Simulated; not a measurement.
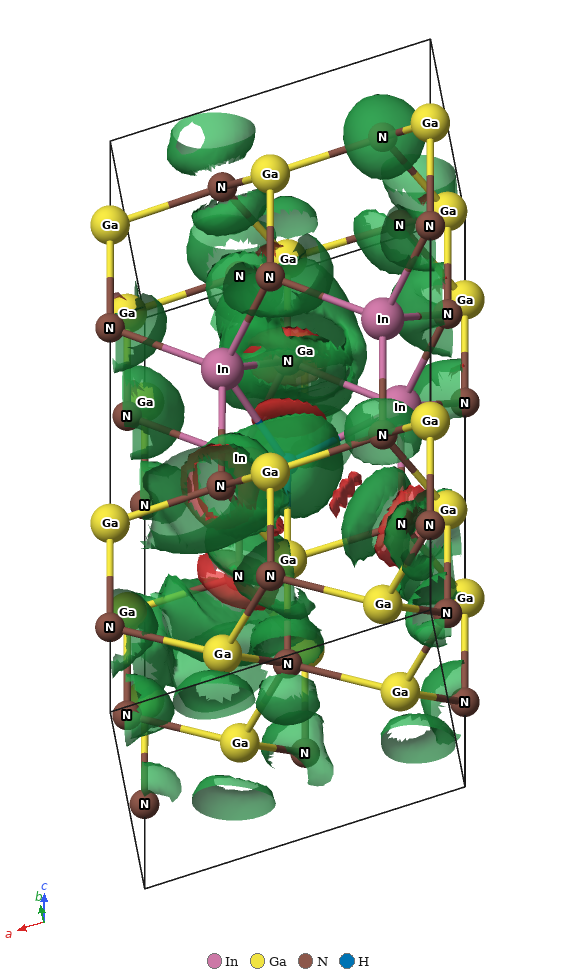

Figure. Interstitial H in InGa3N4 (32-site supercell, charge +1 at the neutral defect's positions). Change of density from the neutral defect, for each electron removed, positive where density is lost: green surfaces at +0.004 and red ones at −0.004 1/Å³, in the supercell (defect at the centre) seen at an oblique angle (the regions close to the nuclei are left out). Cores are masked to 0.9 Å (In), 0.8 Å (Ga), 0.6 Å (N) and 0.4 Å (H).

Host space group P3m1; k mesh 3×3×1, Gaussian smearing of 0.05 eV; spin-polarised; the charge is compensated by a uniform background, with no correction for the cell's size. The host cell comes from a database of computed structures, not from a measurement. Periodic copies of the defect are only 6.6 Å apart, so its states may overlap. The defect started at one place with small seeded moments; other sites and spin states weren't tried.

Theory: DFT PBE, scalar-relativistic, plane waves, PAW.

In a PAW calculation such maps are meaningful between the atoms, not at the nuclei.

Where does the charge come from or go?

The map is the change of the whole density, so it holds the host's screening as well as the carrier: about 20 % of it stands above the even share that like atoms far from the site hold, and about 40 % lies on the nine atoms within 2.4 Å of the site, out of 33. The largest shares are on the H atom at the site (10 %), one N atom 2.0 Å from the site (under 10 %) and three N atoms 2.3 Å from the site (15 % together).
- Shares are sums over atomic cells sized by the Bader volumes.
- The moment goes from 0.8 to 0.0 μB; a value that isn't whole means levels partly filled under the smearing.
- The neutral cell has no gap at its Fermi level: its highest electrons sit in a partly filled band, so moments needn't be whole; PBE's narrow gaps, its spreading of carriers and the small cell can add to this.

Timing: 4 timed runs behind this (inputs of 32 to 33 atoms) needed 2.8 to 98 s of wall time each, on 4 threads of Intel Xeon 6975P-C (Granite Rapids). Launch command: `dft run input.yaml --threads 4 --pin off --max-ram 10240MiB --backend cpu --events-out ev --progress --plain --runs-dir out`. The machines were shared, and the program was a development build.
